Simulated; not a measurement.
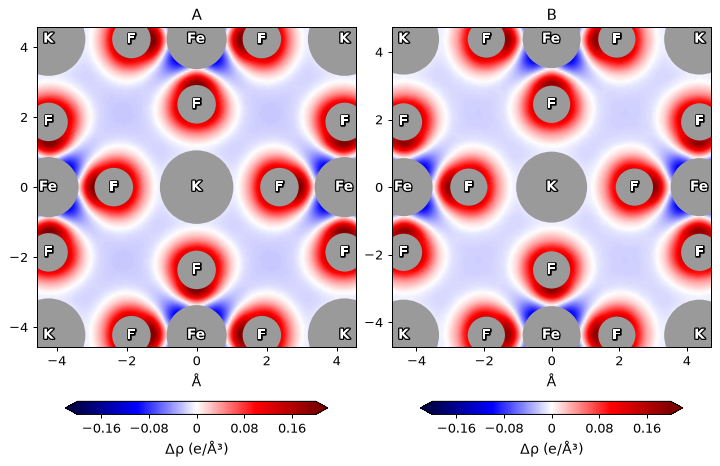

K$_{3}$FeF$_{6}$: deformation density on the (100) plane of the conventional cell at two volumes, with the same fractional coordinates and one colour scale. Grey discs cover the cores. Panel A has 90 % of the volume of panel B.

Space group Fm-3m; not relaxed (largest force 0.3 eV/Å); spin-polarised. Effective Hubbard U: 5.3 eV on Fe d. The cell comes from a database of computed structures, not from a measurement.

These are results of DFT PBE+U, scalar-relativistic, plane waves, PAW, not measurements.

What changes between the database cell and the scaled one?

The pressure is 3 GPa in B and 12 GPa in A.
Bader charges in B: K +0.89, Fe +2.08 and F −0.79 e; in A: K +0.88, Fe +2.08 and F −0.79 e.
The rearranged charge is 0.21 e an atom in B and 0.20 e in A.
The net moment is 5.00 μB a cell in B and 5.00 μB in A.
The scaled cell isn't relaxed: forces reach 1.3 eV/Å.

Of two timed runs behind this (inputs of 10 atoms), the shorter needed 67 s of wall time and the longer 74 s, on 2 threads of Arm Neoverse N1. The hosts were shared, so the times are rough. The program was a development build.
